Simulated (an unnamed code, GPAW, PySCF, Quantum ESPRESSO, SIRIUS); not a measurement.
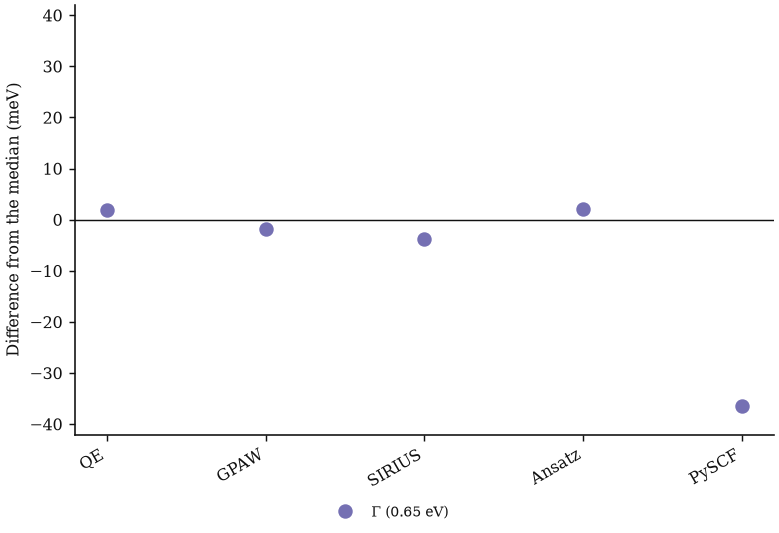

Lowest conduction level at Γ, counted from the valence-band top at Γ, for wurtzite InP, space group P6_3mc (No. 186), 4 atoms in the cell; a = 4.168 Å, c = 6.840 Å (hexagonal axes). Five programs ran PBE (no spin polarisation, no spin-orbit coupling) on the same cell and 7×7×4 k mesh. The plot shows each result less the median of the plane-wave runs, which the legend gives.

What spread should one expect between these programs?

Answer. The plane-wave programs (unnamed code, Quantum ESPRESSO, SIRIUS and GPAW) agree within 7 meV at this point. PySCF departs by −37 meV (at Γ).

```csv
program,kind,valence electrons,Γ (eV)
Quantum ESPRESSO,plane waves,36,0.657
GPAW,plane waves,36,0.653
SIRIUS,plane waves,36,0.651
unnamed code,plane waves,36,0.657
PySCF,local basis,36,0.618
```

Settings. SSSP 1.3 efficiency PBE, 748 eV cutoff, Fermi-Dirac smearing of 0.05 eV (Quantum ESPRESSO). GPAW PAW data sets (gpaw-data 1.2.1), 600 eV cutoff, Fermi-Dirac smearing of 0.05 eV (GPAW). PseudoDojo 0.4.1 PBE standard (scalar relativistic), 960 eV cutoff, Fermi-Dirac smearing of 0.05 eV (SIRIUS 7.10.0). Unnamed-code PAW, 420 eV cutoff, Fermi-Dirac smearing of 0.05 eV (unnamed code). DZVP-MOLOPT-SR/GTH-PBE (potentials made for PBE), 7×7×4 k mesh in the self-consistent step, Fermi-Dirac smearing of 0.05 eV (PySCF).

Spin-orbit coupling is left out, which matters for In. LDA, GGA and most meta-GGA functionals understate gaps. The usual form of InP is zincblende. PySCF: the basis of atomic orbitals isn't converged, which shifts gaps and empty levels.

Wall times with 4 atoms in the input: PBE single point in the unnamed code, 13 s on one thread. The hosts were shared, and the unnamed code was a development build. Quantum ESPRESSO was version 7.5.
